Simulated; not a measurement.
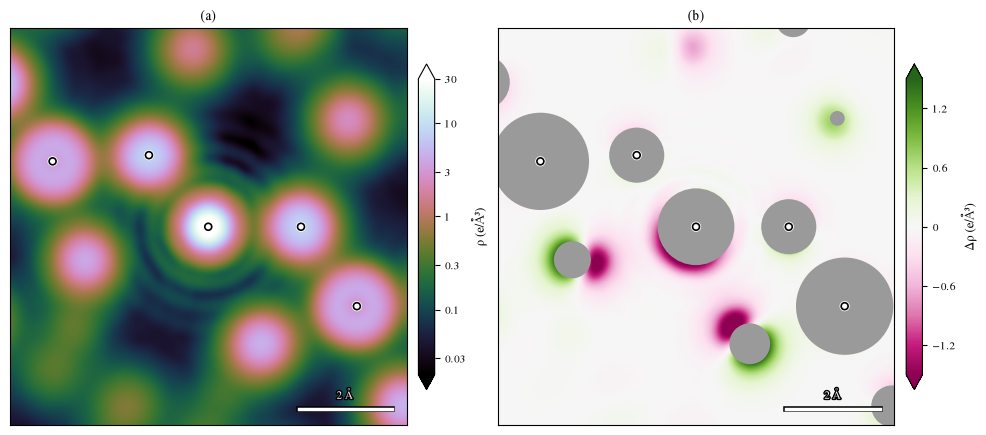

A point defect in ZrO2, in a 48-site supercell (relaxed): (a) valence pseudo-density and (b) its difference from the perfect crystal, on a plane through the defect site (centre) and two of its neighbours; periodic copies of the defect may show near the edges. Circles mark nuclei; grey discs cover the cores in (b).

Host space group P4_2/nmc; k mesh 2×2×1, Gaussian smearing of 0.05 eV; spin-polarised. Periodic copies of the defect are only 7.3 Å apart, so its states may overlap. The defect started at one place with small seeded moments; other sites and spin states weren't tried.

Computed with an electronic-structure code, DFT PBE, scalar-relativistic, plane waves, PAW.

Question: Which defect is it: a zirconium vacancy, interstitial H or Zn on a zirconium site?

Answer: Zn on a zirconium site: the site holds an atom whose density differs from that of its host twins. Counted by group (filled d shells left out), the cell holds 2 valence electrons fewer than the perfect one, and a moment of 1.0 μB.

Run times: 2.8 min (neutral defect) and 6.2 s (perfect supercell), on 4 threads of Arm Neoverse V1, on a shared host.
